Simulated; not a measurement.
System: SrTiO$_{3}$.

The calculation's input:

```
crystal:
  lattice:
    - [3.8967220947, 0.0, 0.0]
    - [0.0, 3.8967220947, 0.0]
    - [0.0, 0.0, 3.8967220947]
  atoms:
    - { symbol: Sr, position: [0.0, 0.0, 0.0] }
    - { symbol: Ti, position: [0.5, 0.5, 0.5] }
    - { symbol: O, position: [0.0, 0.5, 0.5] }
    - { symbol: O, position: [0.5, 0.0, 0.5] }
    - { symbol: O, position: [0.5, 0.5, 0.0] }
basis:
  ecutwfc: 420
kpoints:
  mp_grid: { grid: [8, 8, 8] }
hamiltonian:
  xc: pbe
scf:
  occupations: { method: gaussian, width: 0.02 }
output:
  forces: true
  stress: true
  eigenvalues: true
  write_density: true
  write_potential: true
  elf: true
  volumetric_format: npy
```

Run with:

```sh
dft run input.yaml --threads 1 --pin off --max-ram 2560MiB --backend cpu --events-out ev --progress --plain --runs-dir out
```

Below, planes, directions and counts refer to the conventional cell (a = 3.90 Å, b = 3.90 Å, c = 3.90 Å, α = 90.00°, β = 90.00°, γ = 90.00°).

Space group Pm-3m; a structure taken from a database or generated by program, which may or may not match a known phase; changed on purpose from its base cell (volume × 0.97); computed pressure about 6 GPa in this cell; computed without spin polarisation.

Level of theory: DFT PBE, scalar-relativistic, plane waves, PAW.

Predict the valence pseudo-density and electron localisation function between the atoms.

Answer. Ti–O (1.95 Å): the density is about 0.72 e/Å³ at the midpoint; the ELF peaks at about 0.85 in the valence shell of O, 0.6 Å from its nucleus, and is about 0.20 at the midpoint: no localised pair shows between them.
Sr–O (2.76 Å): ρ is about 0.15 e/Å³ halfway; the ELF is about 0.05 at the midpoint: a closed-shell, largely ionic contact.

Does the calculation make it a metal, or give it a gap?

Answer. It is gapped, with a Kohn–Sham gap of 1.9 eV on the k-point mesh, an upper bound to the gap of this method.

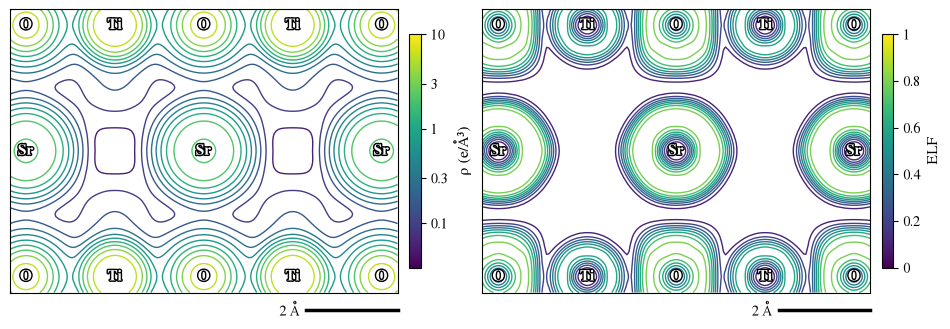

Computed valence pseudo-density and electron localisation function on the (11̄0) plane of the conventional cell, in this order. 

Time and hardware: the PBE single point behind this (5 atoms in its input) took 3.9 s of wall time on one thread of Intel Xeon at 2.7 GHz, with a peak memory of 0.38 GiB. The host was shared, so the time is rough. The program was a development build.
